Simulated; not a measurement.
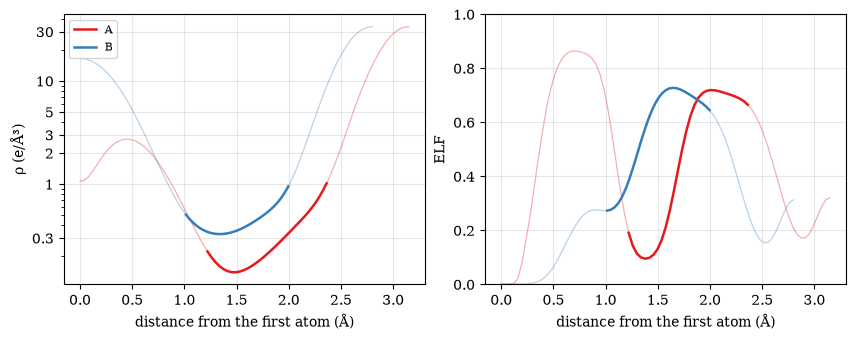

*SrSn2As2. Valence electron density and electron localisation function along straight lines between neighbouring atoms. Thin, pale parts lie inside the atomic spheres.*

Space group R-3m; started from the measured structure prototype, which need not be the ambient phase.

Level of theory: DFT, HSE06, plane waves, PAW.

In a PAW calculation such maps are meaningful between the atoms, not at the nuclei.

```
Sr Sn As
1.0
     4.24253    0.00000    0.00000
    -2.12127    3.67414    0.00000
     0.00000    0.00000   26.92355
Sr Sn As
3 6 6
Cartesian
  0.0000 2.4494 4.4873
  0.0000 0.0000 13.4618
  2.1213 1.2247 22.4362
  2.1213 1.2247 1.1502
  0.0000 2.4494 10.1246
  0.0000 0.0000 19.0993
  0.0000 0.0000 7.8243
  2.1213 1.2247 16.7989
  0.0000 2.4494 25.7734
  0.0000 0.0000 2.5071
  2.1213 1.2247 11.4815
  0.0000 2.4494 20.4562
  2.1213 1.2247 6.4673
  0.0000 2.4494 15.4420
  0.0000 0.0000 24.4164
```

**Which curve belongs to which contact (Sn–As and Sr–As)? The first atom named is at distance zero.**

Curve A: Sr–As (3.15 Å): ρ at the midpoint is about 0.15 e/Å³; the ELF peaks at about 0.70 in the valence shell of As, 1.1 Å from its nucleus, and drops to about 0.10 between the two atoms: no localised pair shows between them. Curve B: Sn–As (2.80 Å): ρ is about 0.33 e/Å³ halfway; the ELF peaks at about 0.75 in the valence shell of As, 1.2 Å from its nucleus, and is about 0.60 at the midpoint.

Cost: the HSE06 single point behind this (5 atoms in its input) took 2.4 min on 4 threads of Arm Neoverse V1, with a peak memory of 2.8 GiB. Launch command: `dft run input.yaml --threads 4 --pin off --max-ram 4608MiB --backend cpu --events-out ev --progress --plain --runs-dir out`. The host was shared with other jobs. The program was a development build.
